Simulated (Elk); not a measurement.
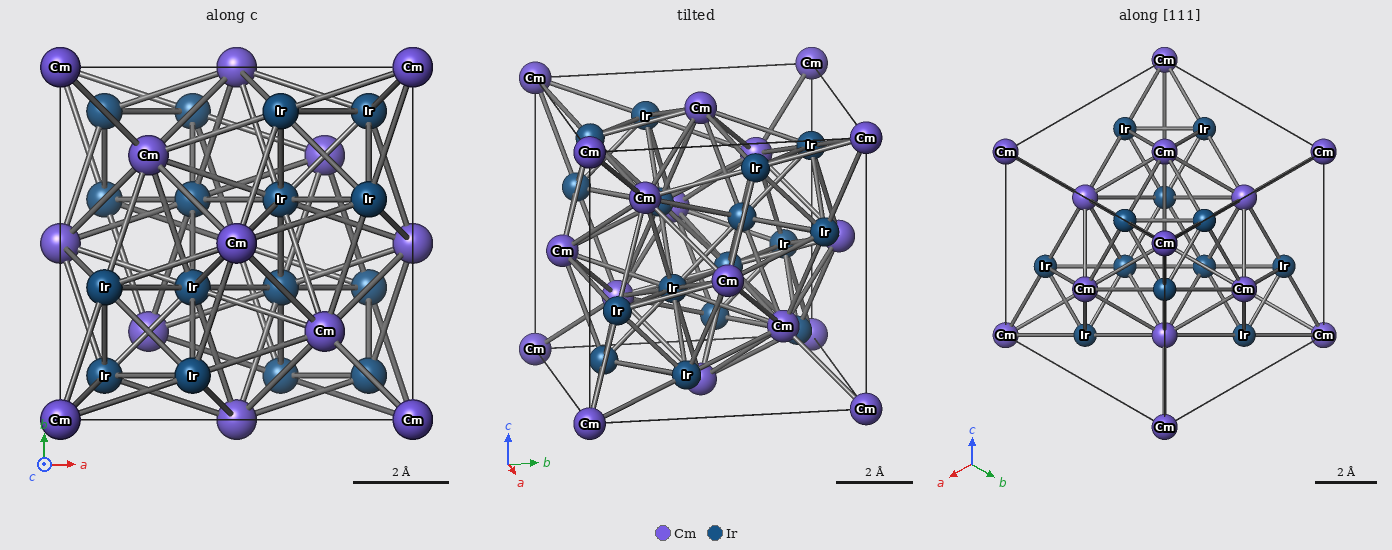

This ball-and-stick model is shown along the c axis, slightly off an axis and along [111]. The frame is the conventional unit cell; atoms at its boundary are shown with their periodic copies.

The box has a = 7.433 Å, b = 7.433 Å, c = 7.433 Å, α = 90.00°, β = 90.00°, γ = 90.00°.

**Which compound is drawn?**

CmIr₂. The cell holds 8 Cm, 16 Ir, counting shared atoms by their share.

**What lattice type does the structure have?**

Face-centred cubic.

**Give the space group.**

Fd-3m (No. 227), with Cm on 8a and Ir on 16d.

**What is the name of this structure type?**

Cubic Laves phase (C15, MgCu₂ type).

**What is Ir bonded to?**

Each Ir has six Cm and six Ir (about 3.1 Å to Cm, 2.6 Å to Ir).

The cell started as a structure as deposited in the Crystallography Open Database. The cell was then strained or its atoms displaced on purpose. Elk was used for an electronic-structure calculation on it.

Time and hardware: the Elk run behind this (6 atoms in its input) took 13 min of wall time on 2 threads (processor not recorded). Launch command: `OMP_NUM_THREADS=2 elk`.
